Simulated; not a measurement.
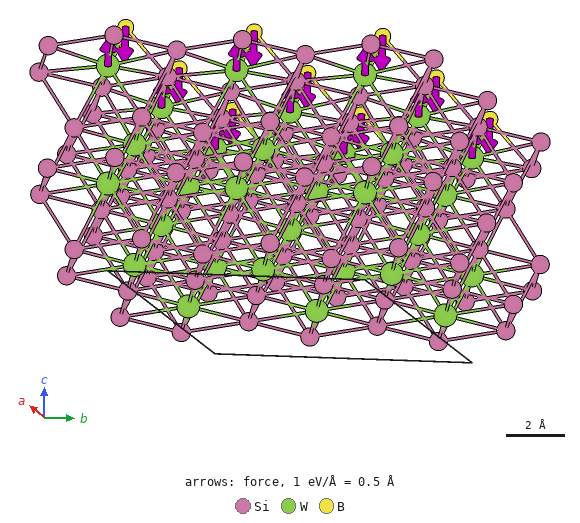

Starting geometry of a slab of composition Si8BW4 (cut from the I4/mmm phase) with the computed forces as purple arrows. The picture is a ball-and-stick view of the 2 × 2 repeat of the cell, outlined in the plane, without the vacuum, seen from a free direction.

Case: B put at a hollow Si-W-Si site. The slab is the (1 1 0) face of Si2W with B on it. 6 atoms are held fixed.

Method: DFT PBEsol, scalar-relativistic, plane waves, PAW.

Input file:
```yaml
crystal:
  lattice:
    - [4.5290183156, 0.0, 0.0]
    - [-2.2645091578, 3.9078662626, 0.0]
    - [0.0, 0.0, 25.7935274734]
  atoms:
    - { symbol: Si, position: [0.1655010552, 0.3310021104, 0.3295400371] }
    - { symbol: Si, position: [0.8344989448, 0.6689978896, 0.3295400371] }
    - { symbol: W, position: [0.5, 0.0, 0.3295400371] }
    - { symbol: Si, position: [0.6655010552, 0.3310021104, 0.417333735] }
    - { symbol: Si, position: [0.3344989448, 0.6689978896, 0.417333735] }
    - { symbol: W, position: [0.0, 0.0, 0.417333735] }
    - { symbol: Si, position: [0.1660125756, 0.3320251511, 0.5057372129] }
    - { symbol: Si, position: [0.8339874244, 0.6679748489, 0.5057372129] }
    - { symbol: W, position: [0.5, 0.0, 0.5038736359] }
    - { symbol: Si, position: [0.6614333045, 0.322866609, 0.5945089709] }
    - { symbol: Si, position: [0.3385666955, 0.677133391, 0.5945089709] }
    - { symbol: W, position: [0.0, 0.0, 0.5880120834] }
    - { symbol: B, position: [0.6666666667, 0.0, 0.6635185316] }
basis:
  ecutwfc: 420
kpoints:
  mp_grid: { grid: [7, 7, 1] }
hamiltonian:
  xc: pbesol
scf:
  occupations: { method: gaussian, width: 0.1 }
output:
  forces: true
  eigenvalues: true
  write_density: true
  write_potential: true
  elf: true
  volumetric_format: npy
relax:
  adjacent_minimum: "off"
  f_tol: 0.03
  max_steps: 70
  constraints: [{ sites: [0, 1, 2, 3, 4, 5] }]
efield:
  axis: 3
  dipole_correction: true
  ramp_width: 0.04
```

Command:
```bash
dft run input.yaml --threads 1 --pin off --max-ram 2560MiB --backend cpu --events-out ev --progress --plain --runs-dir out
```

Q: What follows when this structure is relaxed?

A: It isn't relaxed: the largest force vector, on B13, is 2.89 eV/Å. The final displacements follow the starting forces only in part (cosine between the two patterns 0.68). The largest move is that of B13, 0.70 Å at 24° to the normal (−c side). Largest moves by element: B 0.70 Å, Si 0.18 Å, W 0.07 Å. The cell doesn't change. Some distances before and after: W12–B13 3.593 → 2.971 Å, Si10–B13 2.309 → 1.925 Å, Si10–Si11 2.523 → 2.859 Å, W12–B13 (another image) 2.464 → 2.217 Å. Bond angles that change, for instance: Si10–B13–Si11 66.3° → 95.9°, Si10–B13–W12 65.9° → 82.9°. Over 8 geometry steps the energy falls by 1.218 eV per cell of the calculation. The largest force component left free by the constraints goes from 2.9 to 0.024 eV/Å.

Limits of the set-up: the periodic images lie only 4.5 Å apart, so the values are limited by the cell's size.

Time and hardware: the PBEsol relaxation behind this (13 atoms in its input) took 3.3 min of wall time on one thread of AMD EPYC 9R45 (Zen 5), with a peak memory of 0.86 GiB. The host was shared, so the time is rough. The program was a development build.
